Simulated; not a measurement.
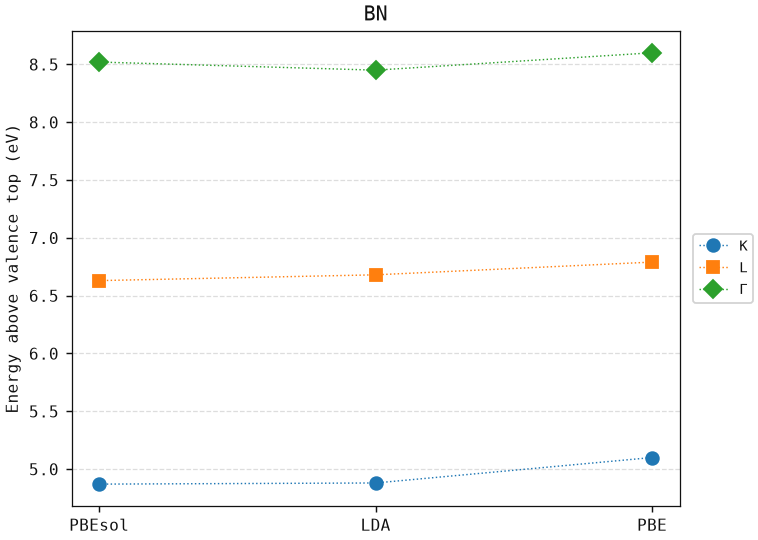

Lowest conduction level at each named k point, counted from the valence-band top at Γ, by several methods on one cell of wurtzite BN, space group P6_3mc (No. 186), 4 atoms in the cell, volume scaled by a factor 0.94; a = 2.502 Å, c = 4.141 Å (hexagonal axes). All runs are without spin-orbit coupling and carry no moments. The cell is at 26 GPa in PBE.

| method | program | K (eV) | L (eV) | Γ (eV) |
| --- | --- | --- | --- | --- |
| PBEsol | LAPW | 4.87 | 6.63 | 8.52 |
| LDA | LAPW | 4.88 | 6.68 | 8.45 |
| PBE | LAPW | 5.10 | 6.79 | 8.60 |

Question: What does r2SCAN give? It was run as: r2SCAN, all-electron LAPW, 12×12×6 k mesh, Fermi-Dirac smearing of 0.05 eV.

Answer: A meta-GGA of this kind opens the gap over the LDA and GGA values shown, the highest of which is 5.10 eV (PBE) at K. r2SCAN gives 5.65 eV at K, 7.40 eV at L and 9.31 eV at Γ, which is +0.55 eV from PBE at K.

Question: Does r2SCAN shift these levels rigidly from PBE?

Answer: The shifts are +0.55 eV at K, +0.61 eV at L and +0.71 eV at Γ, and at points that aren't plotted +0.76 eV (A), +0.59 eV (M) and +0.71 eV (H): over the named points that both runs hold, a spread of 0.21 eV on a mean of 0.66 eV, so one shift describes them only roughly.

Question: How do the methods rank at K?

Answer: From low to high: PBEsol 4.87, LDA 4.88, PBE 5.10, r2SCAN 5.65 eV. Too close to rank are PBEsol against LDA.

Settings. PBEsol: all-electron LAPW, 12×12×6 k mesh, Fermi-Dirac smearing of 0.05 eV. LDA: all-electron LAPW, 12×12×6 k mesh, Fermi-Dirac smearing of 0.05 eV. PBE: all-electron LAPW, 12×12×6 k mesh, Fermi-Dirac smearing of 0.05 eV.

Runs that lie over 0.07 eV from the median of the programs for their method weren't drawn. LDA, GGA and most meta-GGA functionals understate gaps. The usual form of BN is layered hexagonal.

Wall times with 4 atoms in the input: PBE single point, 12 s; LDA single point, 13 s; r2SCAN single point, 14 s; PBEsol single point, 23 s. They ran on 2 threads of various Arm Neoverse and Intel Xeon processors. Launch command of the longest: `dft run input.yaml --threads 2 --pin off --max-ram 8192MiB --backend cpu --events-out ev --progress --plain --runs-dir out`. Each time covers all that its run computed. The hosts were shared, so the times are rough. The program was a development build.
